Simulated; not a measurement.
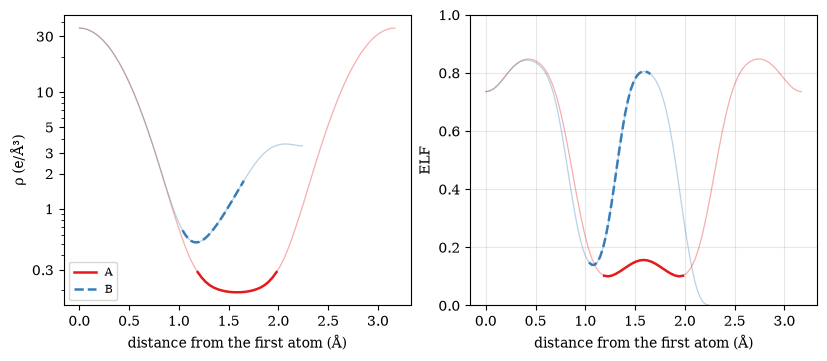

*HfN. Valence charge density (pseudo) and electron localisation function along straight lines between neighbouring atoms. Thin, pale parts lie inside the atomic spheres.*

Space group Fm-3m; computed pressure about 8 GPa in this cell.

Method: Kohn-Sham DFT of a periodic cell, HSE06, built-in PAW.

The density is the valence pseudo-density of a PAW calculation; it isn't the true density close to the nuclei.

```
Hf N
1.0
     4.48172    0.00000    0.00000
     0.00000    4.48172    0.00000
     0.00000    0.00000    4.48172
Hf N
4 4
Direct
  0.00000 0.00000 0.00000
  0.50000 0.50000 0.00000
  0.50000 0.00000 0.50000
  0.00000 0.50000 0.50000
  0.50000 0.00000 0.00000
  0.00000 0.50000 0.00000
  0.00000 0.00000 0.50000
  0.50000 0.50000 0.50000
```

### Which curve belongs to which contact (Hf–Hf and Hf–N)? The first atom named is at distance zero.

Curve A: Hf–Hf (3.17 Å): ρ is about 0.19 e/Å³ halfway; the ELF is about 0.15 at the midpoint; no localised pair shows between them. Curve B: Hf–N (2.24 Å): ρ is about 0.53 e/Å³ halfway; the ELF peaks at about 0.80 in the valence shell of N, 0.6 Å from its nucleus, and is about 0.15 at the midpoint; no shared electron pair shows on this line.

The HSE06 single point behind this (2 atoms in its input) took 18 s (wall time) on one NVIDIA H100 GPU, with 2 threads of AMD EPYC 7R13 (Zen 3). The host was shared with other jobs. The program was a development build.
